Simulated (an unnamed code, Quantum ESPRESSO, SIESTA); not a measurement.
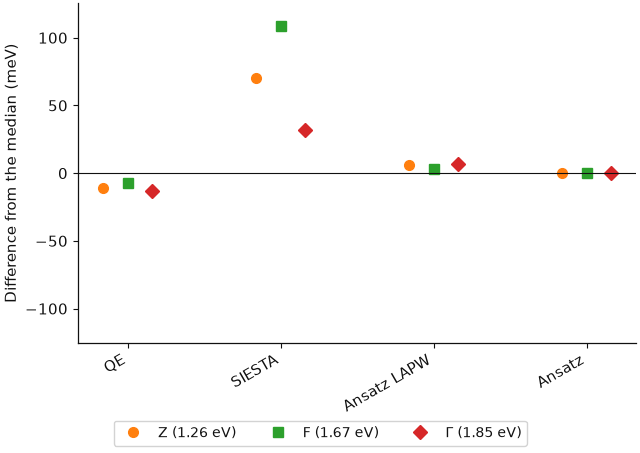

Lowest conduction level at each named k point, counted from the valence-band top at Z, for GaSe, space group R3m (No. 160), 4 atoms in the primitive cell; a = 3.774 Å, c = 26.114 Å (hexagonal axes). Four runs by three programs used PBEsol (no spin polarisation, no spin-orbit coupling) on the same cell and 8×8×8 k mesh. The plot shows each result less the median of the plane-wave and all-electron runs, which the legend gives. In reduced coordinates of the cell that was run, Z is (0.5, 0.5, 0.5) and F is (0.5, 0.5, 0).

Q: What spread should one expect between these programs?

A: The plane-wave and all-electron programs (unnamed code, Quantum ESPRESSO and unnamed-code LAPW) agree within 21 meV at these points; their potentials differ as well, also in the shells treated as valence. SIESTA departs by up to +109 meV (at F).

| program | kind | valence electrons | Z (eV) | F (eV) | Γ (eV) |
| --- | --- | --- | --- | --- | --- |
| Quantum ESPRESSO | plane waves | 50 | 1.245 | 1.661 | 1.838 |
| SIESTA | local basis | 58 | 1.326 | 1.777 | 1.883 |
| unnamed-code LAPW | all-electron | – | 1.262 | 1.671 | 1.858 |
| unnamed code | plane waves | 58 | 1.256 | 1.668 | 1.851 |

Settings. GBRV 1.5 PBEsol, 762 eV cutoff, Fermi-Dirac smearing of 0.05 eV (Quantum ESPRESSO 7.5). PseudoDojo 0.4 standard (PBEsol files), Fermi-Dirac smearing of 0.05 eV (SIESTA 5.4.2). all-electron LAPW, Fermi-Dirac smearing of 0.05 eV (unnamed code). Unnamed-code PAW, 420 eV cutoff, Fermi-Dirac smearing of 0.05 eV (unnamed code).

Spin-orbit coupling is left out, which matters for Se. LDA, GGA and most meta-GGA functionals understate gaps. Most measured crystals of this composition in the Crystallography Open Database have another space group (No. 187). The unnamed code: the PAW data sets were made with another functional. SIESTA: the basis of atomic orbitals isn't converged, which shifts gaps and empty levels.

Wall times with 4 atoms in the input: PBEsol single point in the unnamed code (2 runs), 15 s to 1.9 min each on 1 to 2 threads. They ran on various Arm Neoverse and Intel Xeon processors. The times give a sense of scale. The hosts were shared, and the unnamed code was a development build.
